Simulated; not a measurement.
Take the following structure.

```xyz
8
Lattice="6.1126 0.0000 0.0000 0.0000 5.2260 0.0000 0.0000 0.0000 5.3828" Properties=species:S:1:pos:R:3 pbc="T T T"
H     3.0563    2.3000    4.3905
H     3.0563    2.9261    1.6991
Br    3.0563    1.2684    0.0287
Br    3.0563    3.9576    2.7201
H     0.0000    4.9130    4.3905
H     0.0000    0.3131    1.6991
Br    0.0000    3.8814    0.0287
Br    0.0000    1.3446    2.7201
```

**What structure is this?**

The structure is one of HBr. It belongs to space group Cmc2_1 (No. 36) and has a base-centred orthorhombic lattice. One cell contains 4 H, 4 Br, 8 atoms in all. Each H has one Br at 1.45 Å. Br bonds to one H at 1.45 Å. The bonds build separate HBr groups.

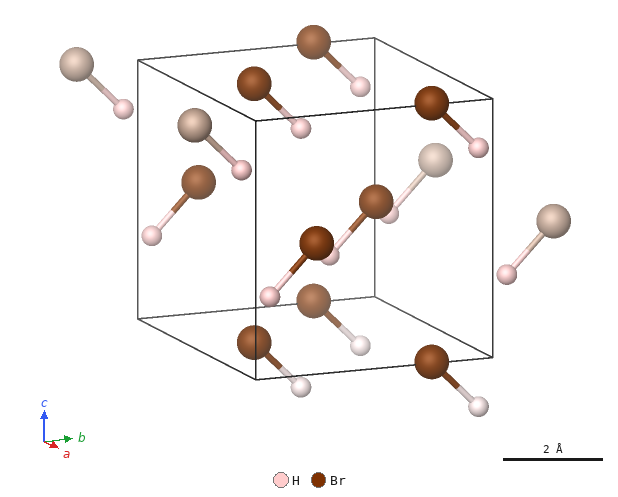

A ball-and-stick rendering, viewed slightly off an axis. The frame is the conventional unit cell; atoms at its boundary are shown with their periodic copies. Atoms outside the box are added where they are bonded to one inside, in fainter colours. Colours: hydrogen pink, bromine brown.

The structure comes from a structure as deposited in the Crystallography Open Database. Earlier steps of the study may have refined or changed the cell and positions. It was run through an electronic-structure code as a DFT input.

Time and hardware: the run behind this (4 atoms in its input) needed 2.8 min (wall time) on 2 threads of Arm Neoverse V1, with a peak memory of 1.1 GiB. The command was `dft run input.yaml --threads 2 --pin off --max-ram 3686MiB --backend cpu --events-out ev --progress --plain --runs-dir out`. The host was shared with other jobs. The program was a development build.
